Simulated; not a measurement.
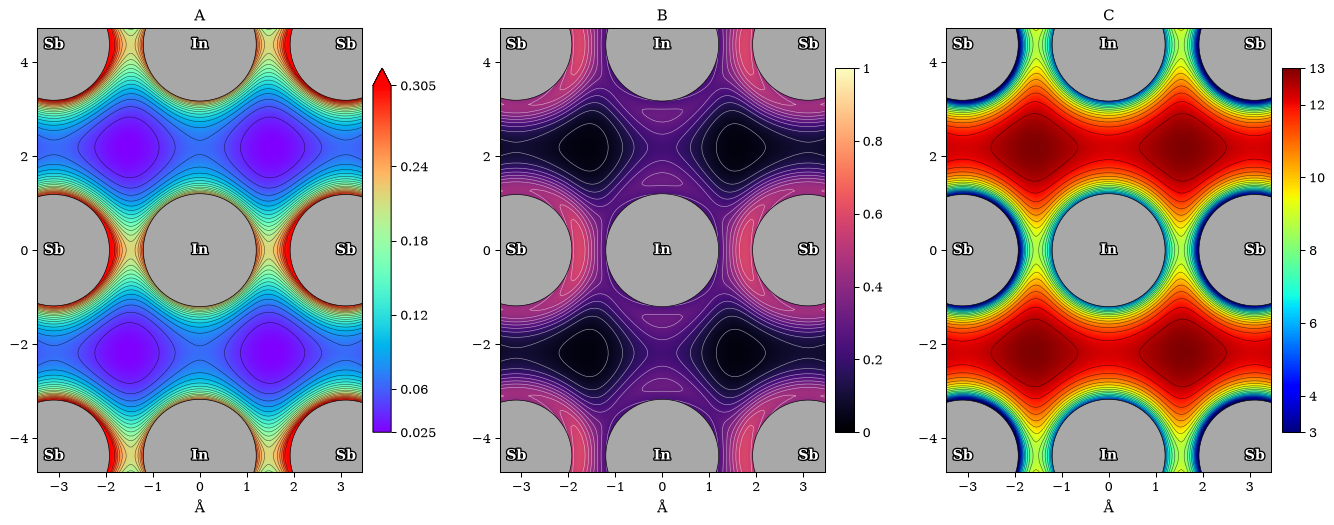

InSb: 3 fields on the (11̄0) plane of the conventional cell, with unlabelled colour scales. Grey discs cover the atomic cores.

Space group P4/mmm; a structure taken from a database or generated by program, which may or may not match a known phase.

Computed with an electronic-structure code, DFT PBE, scalar-relativistic, plane waves, PAW.

```
CELL_PARAMETERS angstrom
3.09326 0.00000 0.00000
0.00000 3.09326 0.00000
0.00000 0.00000 6.21430
ATOMIC_POSITIONS crystal
In 0.00000 0.00000 0.00000
Sb 0.00000 0.00000 0.50000
```

**The panels show electron localisation function, electrostatic potential energy of an electron and valence pseudo-density in some order. Assign them.**

Panel A: valence pseudo-density. Panel B: electron localisation function. Panel C: electrostatic potential energy of an electron (low next to the atoms, rising into the space between them). From the grid: In–Sb (3.11 Å): the density is about 0.22 e/Å³ at the midpoint; the ELF is about 0.50 at the midpoint.

Time and hardware: the PBE single point behind this (2 atoms in its input) took 29 s on one thread of Intel Xeon 6975P-C (Granite Rapids), with a peak memory of 0.72 GiB. The host was shared with other jobs. The program was a development build.
